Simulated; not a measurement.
The structure in question:

```cif
data_structure
_symmetry_space_group_name_H-M 'P 1'
_symmetry_Int_Tables_number 1
_cell_length_a 4.6579
_cell_length_b 4.6579
_cell_length_c 3.4228
_cell_angle_alpha 90.000
_cell_angle_beta 90.000
_cell_angle_gamma 120.000
_cell_volume 64.31
loop_
_atom_site_label
_atom_site_type_symbol
_atom_site_fract_x
_atom_site_fract_y
_atom_site_fract_z
_atom_site_occupancy
Li1 Li 0.00000 0.00000 0.00000 1
Li2 Li 0.66667 0.33333 0.33333 1
Li3 Li 0.33333 0.66667 0.66667 1
```

**Before looking at a picture, describe the arrangement of atoms.**

The element is lithium. Space group R-3m (No. 166), lattice rhombohedral (trigonal R). The cell holds three atoms. Each Li is bonded to six Li at 2.92 Å. The bonds build a three-dimensional framework.

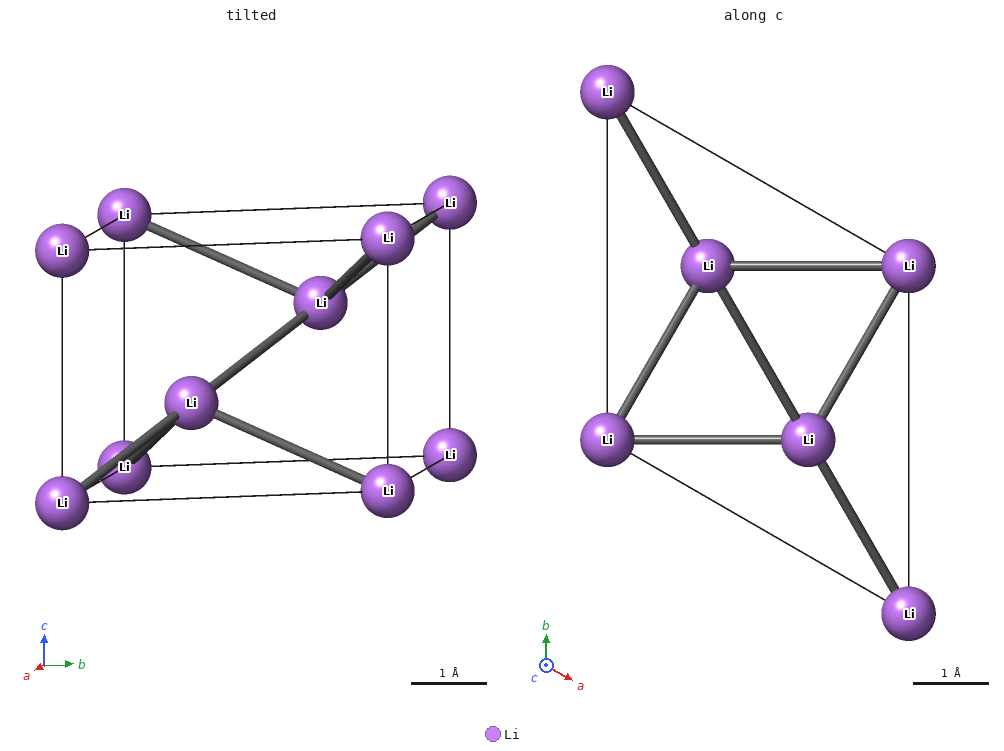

Shown here is a ball-and-stick view of the crystal, taken slightly off an axis and along the c axis. One conventional unit cell is framed, with atoms on its boundary repeated.

Starting structure: a measured structure from the Crystallography Open Database. The cell was then strained or its atoms displaced on purpose. It went into a calculation with the program.

Timing: the PBEsol single point behind this needed 8.9 s of wall time on one thread of Arm Neoverse V2, with a peak memory of 0.43 GiB. Command: `dft run input.yaml --threads 1 --pin off --max-ram 2560MiB --backend cpu --events-out ev --progress --plain --runs-dir out`. The host was shared, so the time is rough. The program was a development build.
